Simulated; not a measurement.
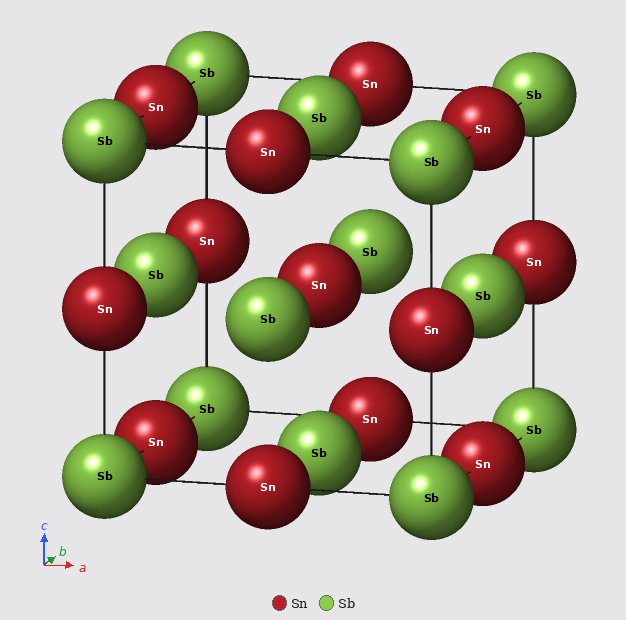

The figure gives a spheres-only picture of the atoms, viewed slightly off an axis. The outline marks the conventional unit cell.

The stoichiometry is SnSb. The structure has Fm-3m (No. 225) symmetry and a face-centred cubic lattice. The prototype is rock salt (NaCl type). Counting shared atoms by their share gives 4 Sn, 4 Sb, or 8 atoms. Around each Sn lie six Sb in an octahedral arrangement. Sb bonds to six Sn in an octahedral arrangement.

The structure was taken from a structure listed in the Materials Project, with elements exchanged, so it need not be a known form of the compound. This is the structure after a relaxation with the program, DFT PBE, scalar-relativistic, plane waves, PAW.

Timing: the PBE cell relaxation behind this (2 atoms in its input) took 10 s of wall time on one thread (processor not recorded). The program was a development build.
